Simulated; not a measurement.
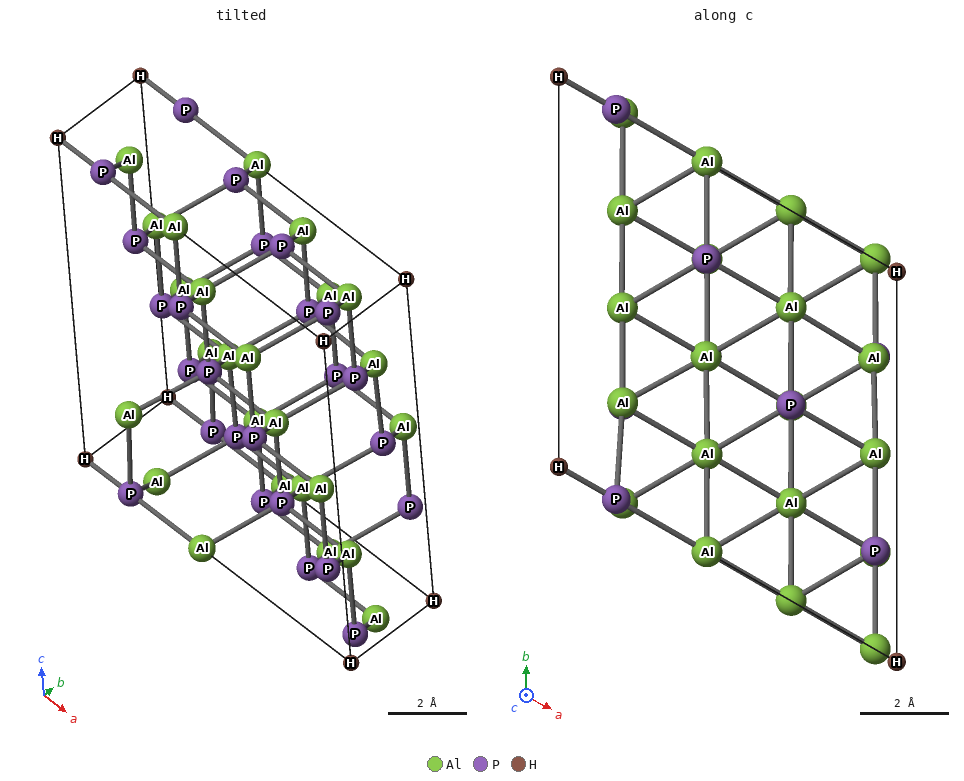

Ball-and-stick representation of a periodic structure, projected slightly off an axis and along the c axis. One simulation cell is framed, with atoms on its boundary repeated.

Al16P16H, a = 9.48 Å, b = 9.48 Å, c = 9.48 Å, α = 109.47°, β = 109.47°, γ = 109.47°.

Results below were computed with DFT PBEsol, scalar-relativistic, plane waves, PAW; the settings were wavefunction cutoff 420 eV, a 2×2×2 grid in reciprocal space, Gaussian smearing of 0.02 eV, collinear spins.

Is the electronic structure metallic or gapped?

Answer. A semiconductor at this level, with a gap of 0.29 eV on the k-mesh (the true edges may lie between mesh points, so the gap can be somewhat smaller).

The initial geometry was a structure listed in the Materials Project, repeated into a supercell with a point defect put in. Later steps of the study changed the cell or its atoms. The atoms were relaxed in a fixed cell with DFT PBEsol, scalar-relativistic, plane waves, PAW.

Time and hardware: a run of the PBEsol relaxation behind this (33 atoms in its input) took 8 min on 4 threads of Arm Neoverse N1, with a peak memory of 1.6 GiB. The host was shared, so the time is rough. The program was a development build.
